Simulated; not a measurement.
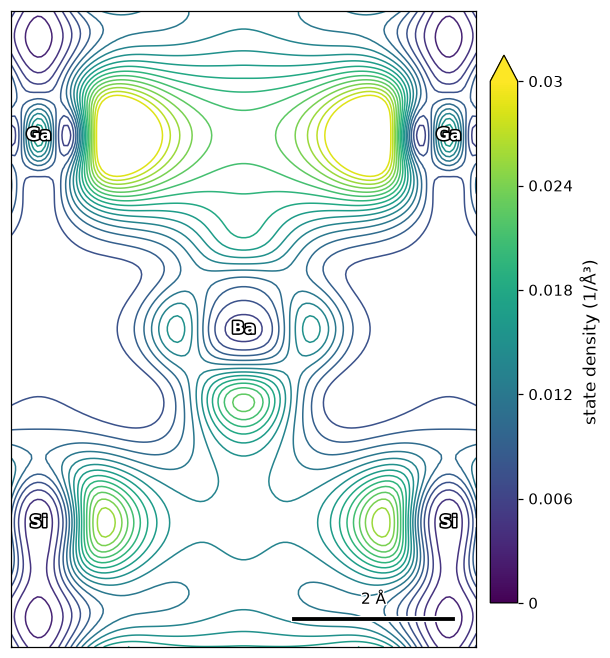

The picture shows: BaGaSi. Density of the Kohn–Sham states from −0.25 to +0.25 eV about the Fermi level (the states at the Fermi level), scaled to one electron a cell: a map on the (110) plane of the conventional cell.

Space group P-6m2. The cell comes from a database of computed structures, not from a measurement.

Theory: DFT PBE, scalar-relativistic, plane waves, PAW.

Core electrons are frozen (PAW), so the fields are smoothed inside the atomic spheres.

Q: What is the character of these states?

A: Löwdin projections on the PAW files' atomic orbitals give Ga 4p (55 %) and Si 3p (30 %).
In space (atomic cells sized by Bader volumes) the density divides as Ba about 45 %, Ga about 30 % and Si about 25 %. The two measures disagree here: the projection uses a minimal set of atomic orbitals, while the spatial cells share out diffuse density by volume.
It nearly vanishes midway along the shortest Ga–Si contact.

The run took 23 s on 1 thread of Arm Neoverse N1, with other jobs on the host, peak memory 0.41 GiB.
